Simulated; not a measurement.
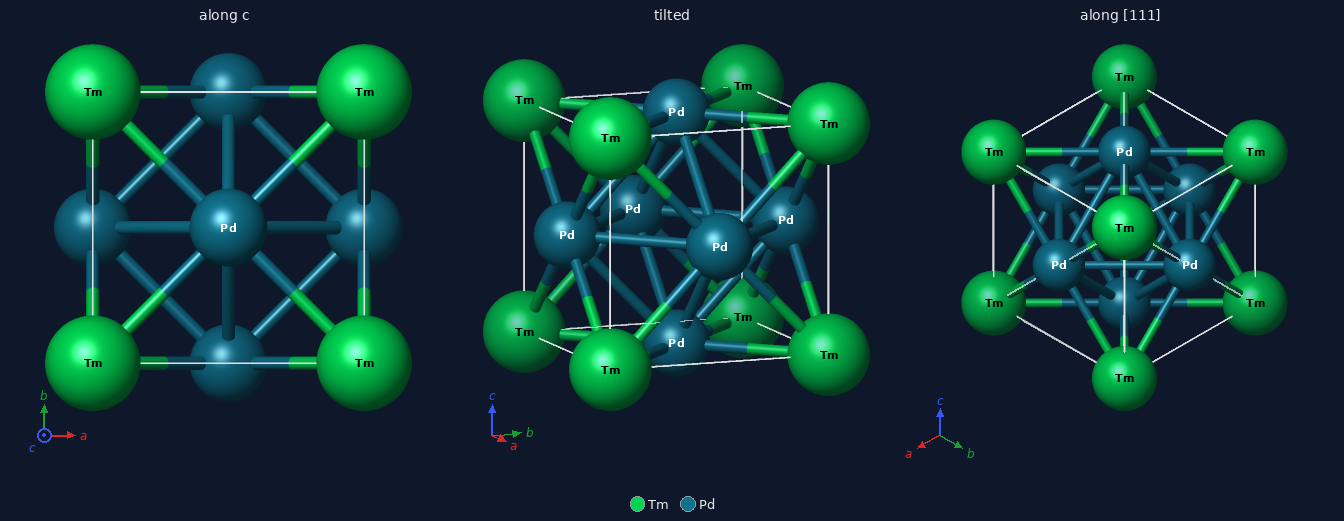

The figure gives a ball-and-stick picture of the atoms, viewed along the c axis, slightly off an axis and along [111]. The conventional unit cell is outlined; an atom on or near a face, edge or corner is repeated at each equivalent position.

Unit-cell dimensions: a = 4.055 Å, b = 4.055 Å, c = 4.055 Å, α = 90.00°, β = 90.00°, γ = 90.00°.

**What is the formula unit?**

TmPd₃. The cell holds 1 Tm, 3 Pd, counting shared atoms by their share.

**Identify the space group.**

Pm-3m (No. 221), with Tm on 1a and Pd on 3c.

**What structure family is shown?**

Cu₃Au (L1₂) type.

**How do the bonded atoms link up through the crystal?**

The bonds build a three-dimensional framework.

It goes back to a structure as deposited in the Crystallography Open Database. Earlier steps of the study may have refined or changed the cell and positions. It was run through an electronic-structure code as a DFT input.

At this level of theory the cell isn't at rest (compressed, at 6 GPa), so its distances can differ from those at equilibrium, the more so the softer the solid.

Run time: the run behind this (4 atoms in its input) took 1.7 min of wall time on 2 threads of Arm Neoverse V1, with a peak memory of 0.61 GiB. Launch command: `dft run input.yaml --threads 2 --pin off --max-ram 5120MiB --backend cpu --events-out ev --progress --plain --runs-dir out`. The host was shared, so the time is rough. The program was a development build.
